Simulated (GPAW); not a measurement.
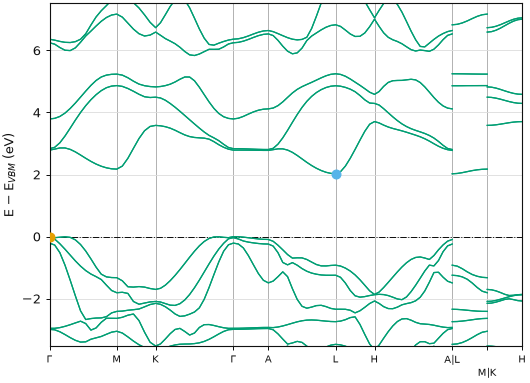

Band structure of CdI2-type HfS$_{2}$, space group P-3m1, 3 atoms in the cell (a = 3.640 Å, c = 6.056 Å (hexagonal axes)). Level of theory: TASK, GPAW PAW data sets (gpaw-data 1.2.1), spin-orbit coupling, no magnetisation, 6×6×3 k mesh, 600 eV cutoff, Fermi-Dirac smearing of 0.05 eV; code GPAW 26.7.0. Energies are counted from the top of the valence band.

A semiconductor. The gap along this path is 2.02 eV and indirect, from the valence-band top at Γ to the conduction-band bottom at L; the smallest direct gap is 2.79 eV, at Γ. At A the top valence band lies only 0.09 eV lower. The top valence band spans 1.9 eV and the lowest conduction band 1.7 eV. The direct gaps are 2.87 eV at A, 5.57 eV at H and 2.79 eV at Γ.

Spin-orbit coupling was added after a scalar SCF, so levels and gaps hold it while energy, forces, pressure and moments don't. This program's spin-orbit splittings come out too wide for heavy elements. The PAW data sets were made with another functional. The cell is at 8 GPa in this functional. The cell is a database's computed one.

The TASK band structure behind this (3 atoms in its input) needed 2.7 min (wall time) on one thread of Intel Xeon 6975P-C (Granite Rapids). The host was shared with other jobs.
